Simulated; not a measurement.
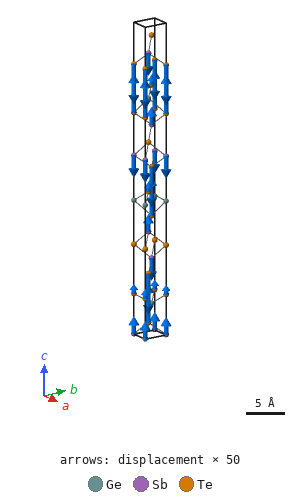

A relaxation of solid GeSb2Te4 (built on the database structure type). The starting structure is drawn; blue arrows show the displacements (the part carried along by the change of the cell is left out), magnified 50 times.

The picture is a ball-and-stick view of the conventional cell (3 times the calculation's cell), seen slightly off an axis. Lengths and directions refer to the drawn axes.

All numbers below come from an electronic-structure code, DFT, PBEsol, plane waves, PAW. Settings: plane-wave cutoff 420 eV; k-point mesh 6 × 6 × 6; occupations fermi dirac; smearing width 0.03 eV; no spin polarisation; cell and atoms relaxed; force threshold 0.01 eV/Å; at most 120 steps.

### Describe the change and its energy.

The energy falls by 14.6 meV per atom in 6 accepted moves (7 points after the start). Largest force component: 0.17 eV/Å at the start, 0.0017 eV/Å at the end. Pressure: −2.32 GPa at the start and 0.00 GPa at the end. The SCF was repeated once at an unchanged geometry on a basis and grid sized afresh for the cell, which shifted the energy by 0.4 meV per atom at most. The atom that moves furthest relative to the cell is a Te atom (0.11 Å along −c). By element the largest moves are Te 0.11 Å, Sb 0.06 Å, Ge 0.01 Å. Cell: a = b 4.309 → 4.233 Å (−1.8 %), c 41.691 → 40.523 Å (−2.8 %). Volume −6.2 %. Near-neighbour distances that change, for instance: Ge–Te 3.316 → 3.172 Å, Ge–Te 2.864 → 2.821 Å, Sb–Te 3.160 → 3.122 Å, Sb–Te 3.018 → 2.981 Å. The space group stays R3m (No. 160).

Limits of the set-up: without a dispersion correction the spacing of layers or molecules that only dispersion holds together is unreliable.

A run of the PBEsol relaxation behind this (7 atoms in its input) took 94 s on 4 threads of Arm Neoverse V1, with a peak memory of 0.83 GiB. Launch command: `dft run input.yaml --threads 4 --pin off --max-ram 4608MiB --backend cpu --events-out ev --progress --plain --runs-dir out`. The host was shared with other jobs. The program was a development build.
